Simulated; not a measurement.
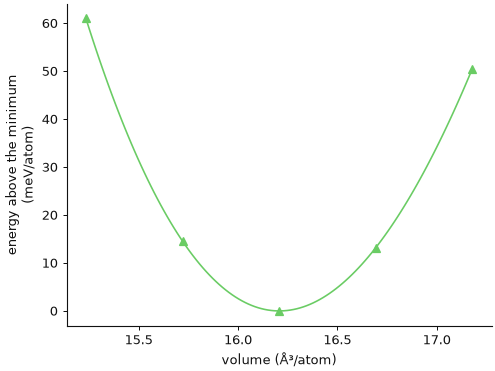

The picture above shows the energy above the minimum against volume for W, space group Fm-3m (No. 225).

Cell as given: a = 2.841 Å, b = 2.841 Å, c = 2.841 Å, α = 60.00°, β = 60.00°, γ = 60.00°; 1 atom.

How it was computed, with an electronic-structure code: third-order Birch-Murnaghan fit to density functional energies at scaled volumes of the given relaxed cell, shape and atoms relaxed at each volume (as far as symmetry leaves them free); energies count from the fitted minimum; plane waves with PAW datasets, Γ-centred k mesh. Level: r2SCAN, no spin polarisation.

- wave cutoff: 500 eV
- k mesh: 18×18×18
- occupations: Gaussian
- smearing width: 0.1 eV

Q: What equilibrium volume and bulk modulus follow from the curve?

A: A third-order Birch–Murnaghan fit gives V0 = 16.21 Å³/atom, B0 = 304 GPa and B′ = 3.6.

Q: Is there a gap?

A: No, the levels on the k mesh show a metal at every point.

Wall-clock times, where recorded: r2SCAN single point (4 runs), 3.3 to 3.4 s each; r2SCAN cell relaxation, 15 s. They ran on one thread of AMD EPYC 7R43 (Zen 3). The times give a sense of scale, and aren't a controlled comparison. The hosts were shared with other jobs. The program was a development build.
